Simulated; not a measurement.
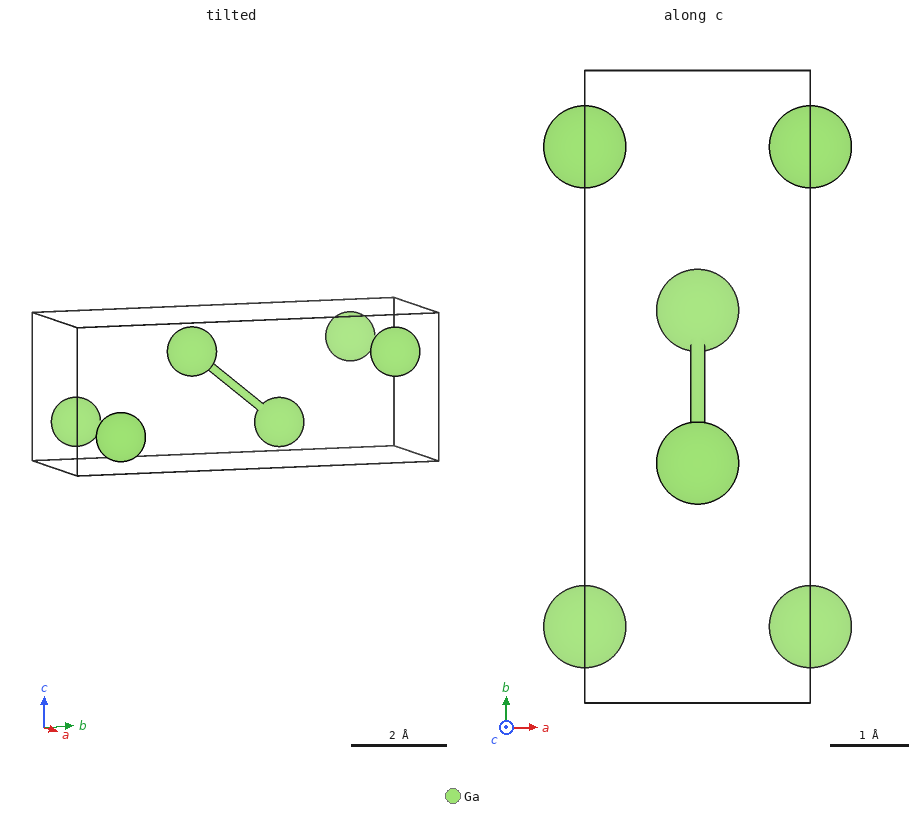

View slightly off an axis and along the c axis, drawn as a ball-and-stick model. Lines trace the edges of the conventional unit cell.

Ga, space group Cmcm (No. 63), a = 2.90 Å, b = 8.13 Å, c = 3.17 Å, α = 90.00°, β = 90.00°, γ = 90.00°.

The calculation used DFT PBEsol, scalar-relativistic, plane waves, PAW, with wavefunction cutoff 420 eV, k-points about 0.13 Å⁻¹ apart, Gaussian smearing of 0.15 eV, no spin polarisation.

> Predict the gap.

A metal: bands cross the Fermi level.

> Give the pressure and its sign.

The computed pressure is -0.2 GPa (stretched: it would shrink). The stress isn't hydrostatic: its largest component is 5.5 GPa in size.

Its origin is a measured structure from the Crystallography Open Database. The cell was then strained or its atoms displaced on purpose. The program was used for an electronic-structure calculation on it.

At this level of theory the run's own cell isn't at rest (force components up to 1.2 eV/Å), so its distances can differ from those at equilibrium, the more so the softer the solid.

The PBEsol single point behind this (2 atoms in its input) took 39 s of wall time on one thread of Arm Neoverse V1, with a peak memory of 0.65 GiB. The command was `dft run input.yaml --threads 1 --pin off --max-ram 2560MiB --backend cpu --events-out ev --progress --plain --runs-dir out`. The host was shared, so the time is rough. The program was a development build.
